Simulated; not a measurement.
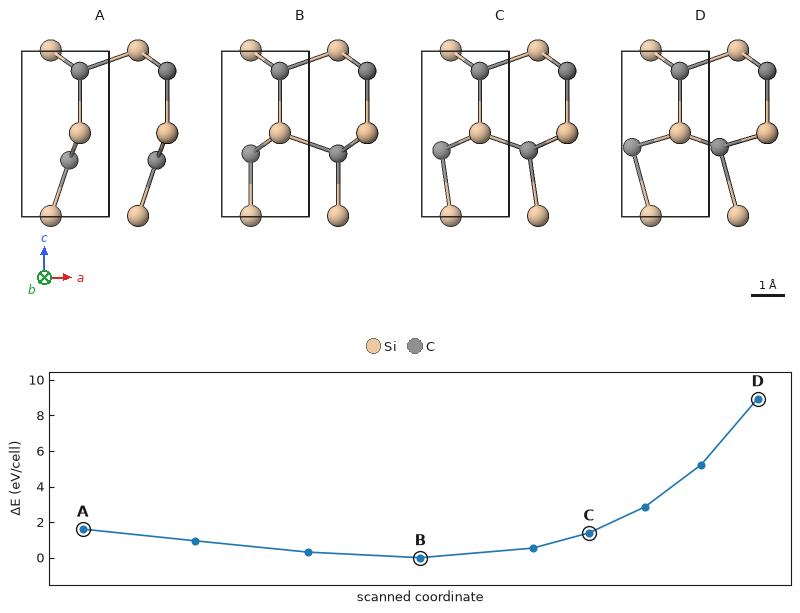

Frames of a one-coordinate scan of a crystal of SiC (P6_3mc). Style: ball-and-stick. Shown: the cell of the calculation, repeated 2 × 2 × 1 with one cell outlined, along the b axis.

Level of theory: DFT r2SCAN, scalar-relativistic, plane waves, PAW. Set-up: plane-wave cutoff 500 eV; k-point mesh 12 × 12 × 6; occupations gaussian; smearing width 0.05 eV; no spin polarisation. Energies (free energies at the smearing named) are counted from the relaxed crystal.

### Which coordinate changes from frame to frame?

A C atom (one in each cell of 4 atoms) is moved towards the nearest copy of atom 2 (Si) at 1.883 Å, all else fixed. In the frames the displacement is −0.60 Å (A), 0.00 Å (B), 0.30 Å (C), 0.60 Å (D). Of the computed points the lowest is at the displacement 0.00 Å, 0.00 eV/cell. The end points stand at 1.61 eV/cell (−0.60 Å) and 8.94 eV/cell (0.60 Å). A fit over the points gives a curvature at zero of about 21 eV/Å². The well is lopsided: at ±0.60 Å the energy is 5.6 times higher on the positive side. At the highest point the shortest interatomic distance is 1.28 Å, against 1.88 Å in the reference. The distortion takes the space group from P6_3mc to Cm.

Run times: 9 of the runs behind this (r2SCAN single point; inputs of 4 atoms) took 16 to 57 s of wall time each (median 44 s), on one thread of Intel Xeon at 2.5 GHz (Skylake/Cascade Lake). Launch command: `dft run input.yaml --threads 1 --pin off --max-ram 2560MiB --backend cpu --events-out ev --progress --plain --runs-dir out`. The hosts were shared, so the times are rough. The program was a development build.
